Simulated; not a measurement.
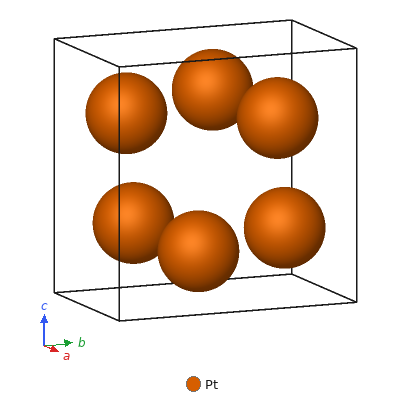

The image is a spheres-only drawing of a crystal, viewed slightly off an axis. The outline marks the conventional unit cell. Cell: a = 3.071 Å, b = 4.782 Å, c = 4.792 Å, α = 90.00°, β = 90.00°, γ = 90.00°.

Caption:

The element is platinum. It is base-centred orthorhombic, space group Cmcm (No. 63). The cell holds four atoms. About every Pt there are twelve Pt in a distorted anticuboctahedral arrangement at about 2.8 to 3.1 Å.

The structure was taken from a structure listed in the Materials Project. The cell was then strained or its atoms displaced on purpose. A calculation with the program used it as input.

At this level of theory the run's own cell isn't at rest (stretched, at -27 GPa), so its distances can differ from those at equilibrium, the more so the softer the solid.

Time and hardware: the PBEsol single point behind this (2 atoms in its input) took 19 s (wall time) on one thread of Intel Xeon at 2.7 GHz, with a peak memory of 0.59 GiB. The host was shared, so the time is rough. The program was a development build.
